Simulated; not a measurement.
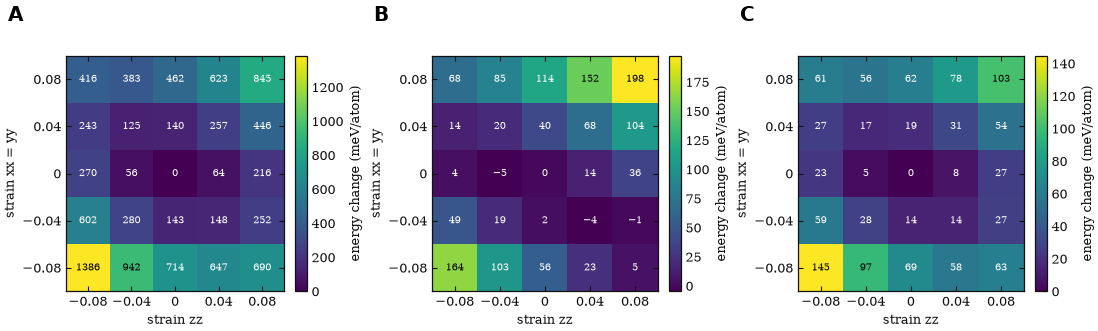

Each panel shows the map of the energy change over strain zz and strain xx = yy for one of these solids: Na₂S, Fm-3m (No. 225), 23.2 Å³/atom; Os, P6_3/mmc (No. 194), 14.0 Å³/atom; TiH₂, I4/mmm (No. 139), 7.3 Å³/atom.

Computed with an electronic-structure code: biaxial strain in the xy plane and strain along z of a crystal, fractional coordinates fixed, by plane-wave density functional theory with PAW datasets, free energies less that of the undisturbed cell, pressure positive in compression. Level: PBEsol, no spin polarisation.

> Match the panels to the solids.

A is Os (energy change from 0 meV/atom to 1386 meV/atom); B is TiH₂ (energy change from −5 meV/atom to 198 meV/atom); C is Na₂S (energy change from 0 meV/atom to 145 meV/atom).

For Na₂S, limits of the calculation: reference crystal is not relaxed.

For Os, limits of the calculation: reference crystal is not relaxed.

For TiH₂, limits of the calculation: reference crystal is not relaxed.

Cost: 74 of the runs behind this (PBEsol single point; inputs of 2 to 3 atoms) needed 1.3 to 14 s of wall time each (median 6.2 s), on one thread of Arm Neoverse V1 or Arm Neoverse V2. The hosts were shared with other jobs. The program was a development build.
